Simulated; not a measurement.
System: K$_{2}$TeCl$_{6}$.

Space group Fm-3m. Spin-orbit coupling, left out here, splits and shifts the levels of such heavy elements, by tenths of an eV up to several eV.

```xyz
36
Lattice="10.1399 0.0000 0.0000 0.0000 10.1399 0.0000 0.0000 0.0000 10.1399" Properties=species:S:1:pos:R:3 pbc="T T T"
K     2.5350    2.5350    2.5350
K     7.6050    7.6050    2.5350
K     7.6050    2.5350    7.6050
K     2.5350    7.6050    7.6050
K     7.6050    2.5350    2.5350
K     2.5350    7.6050    2.5350
K     2.5350    2.5350    7.6050
K     7.6050    7.6050    7.6050
Te    0.0000    0.0000    0.0000
Te    5.0700    5.0700    0.0000
Te    5.0700    0.0000    5.0700
Te    0.0000    5.0700    5.0700
Cl    0.0000    0.0000    2.5350
Cl    5.0700    5.0700    2.5350
Cl    5.0700    0.0000    7.6050
Cl    0.0000    5.0700    7.6050
Cl    5.0700    0.0000    2.5350
Cl    0.0000    5.0700    2.5350
Cl    0.0000    0.0000    7.6050
Cl    5.0700    5.0700    7.6050
Cl    0.0000    2.5350    0.0000
Cl    5.0700    7.6050    0.0000
Cl    5.0700    2.5350    5.0700
Cl    0.0000    7.6050    5.0700
Cl    7.6050    0.0000    0.0000
Cl    2.5350    5.0700    0.0000
Cl    2.5350    0.0000    5.0700
Cl    7.6050    5.0700    5.0700
Cl    5.0700    2.5350    0.0000
Cl    0.0000    7.6050    0.0000
Cl    0.0000    2.5350    5.0700
Cl    5.0700    7.6050    5.0700
Cl    2.5350    0.0000    0.0000
Cl    7.6050    5.0700    0.0000
Cl    7.6050    0.0000    5.0700
Cl    2.5350    5.0700    5.0700
```

The calculation used DFT PBE, scalar-relativistic, plane waves, PAW.

> What makes up the frontier states of this crystal?

It is gapped, with a Kohn–Sham gap of 2.5 eV on the k-point mesh. The top of the valence band: Cl 3p (80 %) and Te 5s (15 %) by Löwdin projection on a minimal orbital set; in space Cl about 85 %, Te about 15 % and K little. The bottom of the conduction band: Te 5p (55 %) and Cl 3p (40 %) by Löwdin projection on a minimal orbital set; in space Cl about 65 %, Te about 35 % and K little. The two measures disagree here: the projection uses a minimal set of atomic orbitals, while the spatial cells share out diffuse density by volume.

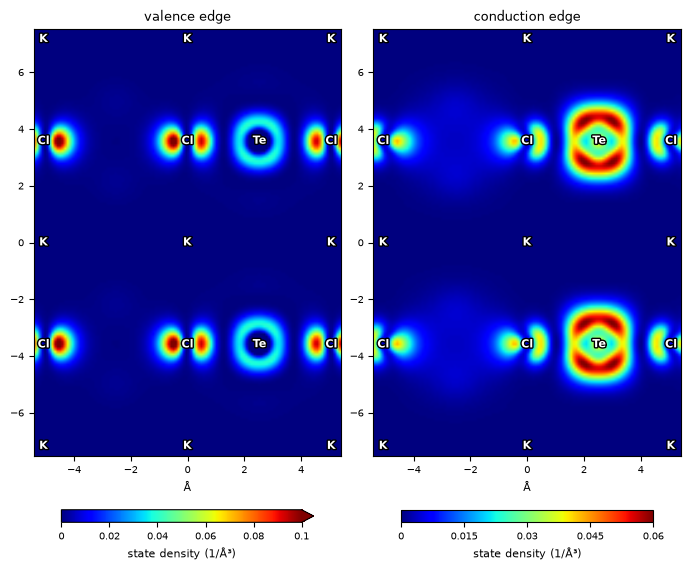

Computed densities of these states (windows −0.6 to 0.0 eV and +2.5 to +3.1 eV about the valence-band maximum) on the (101) plane of the conventional cell.

Core electrons are frozen (PAW), so the fields are smoothed inside the atomic spheres.

Timing: of two timed runs behind this (inputs of 9 atoms), the shorter took 7.9 s of wall time and the longer 37 s, on 2 threads of Arm Neoverse N1. Launch command: `dft run input.yaml --threads 2 --pin off --max-ram 4096MiB --backend cpu --events-out ev --progress --plain --runs-dir out`. The hosts were shared, and the program was a development build.
